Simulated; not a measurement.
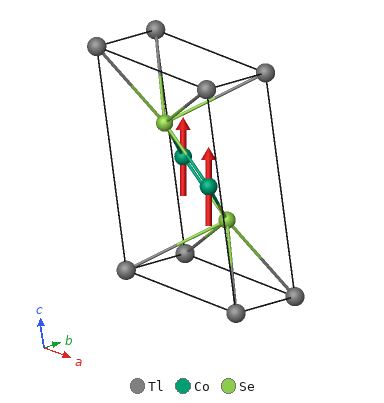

A ball-and-stick rendering, viewed slightly off an axis. The box is the cell (the run's own, in a reduced setting); atoms on or close to its faces, edges and corners are drawn wherever they repeat. Arrows are the site magnetic moments above 0.25 μB (those induced on non-metal atoms are left out); longer means larger, and red and blue are up and down (without spin-orbit coupling the axis itself is arbitrary).

This is the state reached for TlCo$_{2}$Se$_{2}$. The calculation used DFT PBEsol, scalar-relativistic, plane waves, PAW, with wavefunction cutoff 420 eV, k-points about 0.17 Å⁻¹ apart, Gaussian smearing of 0.1 eV, collinear spins.

What do the arrows say about the order?

Ferromagnetic (within this cell). Site moments: 2 Co +0.7 μB. The net spin moment of the whole cell is 1.7 μB.

The structure was taken from a structure as deposited in the Crystallography Open Database. What is shown is the relaxed result from DFT PBEsol, scalar-relativistic, plane waves, PAW.

Cost: the PBEsol cell relaxation behind this (5 atoms in its input) needed 8.5 min (wall time) on one thread of Arm Neoverse V1, with a peak memory of 1.5 GiB. The host was shared, and the program was a development build.
